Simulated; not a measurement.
The input:

```yaml
crystal:
  lattice:
    - [2.9916, 0.0, 0.0]
    - [0.0, 2.9916, 0.0]
    - [0.0, 0.0, 2.9916]
  atoms:
    - { symbol: Ru, position: [0.5, 0.5, 0.5] }
    - { symbol: Al, position: [0.0, 0.0, 0.0] }
hamiltonian:
  xc: pbe
  pseudopotentials: { kind: paw }
kpoints:
  mp_grid: { grid: [9, 9, 9] }
  band_path:
    path:
      - [[0.0, 0.0, 0.0], [0.0, 0.5, 0.0], [0.5, 0.5, 0.0], [0.0, 0.0, 0.0], [0.5, 0.5, 0.5], [0.0, 0.5, 0.0]]
      - [[0.5, 0.5, 0.0], [0.5, 0.5, 0.5]]
    npoints: 14
scf:
  occupations: { method: fermi_dirac, width: 0.05 }
  n_extra_bands: 6
output:
  forces: true
  stress: true
  eigenvalues: true
  fatbands: true
  write_density: true
  write_potential: true
  elf: true
  volumetric_format: npy
```

System: CsCl-type RuAl, space group Pm-3m (No. 221), 2 atoms in the cell.

Computed with an electronic-structure code: PBE, built-in PAW, no spin polarisation, no spin-orbit coupling, 9×9×9 k mesh, 420 eV cutoff, Fermi-Dirac smearing of 0.05 eV.

What will the band structure look like? The path is Γ–X–M–Γ–R–X|M–R.

A metal: 3 bands cross the Fermi level along this path. Bands cross the Fermi level on every line of the path. At Γ the nearest levels lie 3.49 eV below and 0.24 eV above the Fermi level.

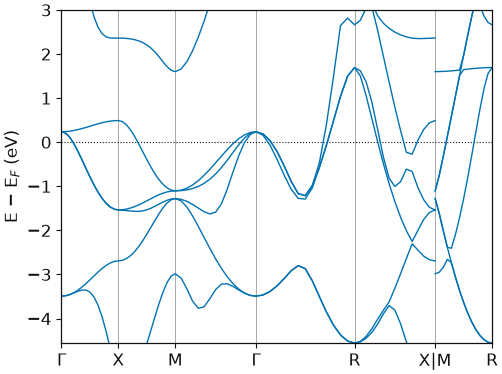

Band structure. Energies are counted from the Fermi level.

Time and hardware: the PBE band structure behind this (2 atoms in its input) took 0.43 s of wall time on 2 threads of AMD EPYC 9R45 (Zen 5), with a peak memory of 0.33 GiB. Launch command: `dft run input.yaml --threads 2 --pin off --max-ram 5632MiB --backend cpu --events-out ev --progress --plain --runs-dir out`. The host was shared, so the time is rough. The program was a development build.
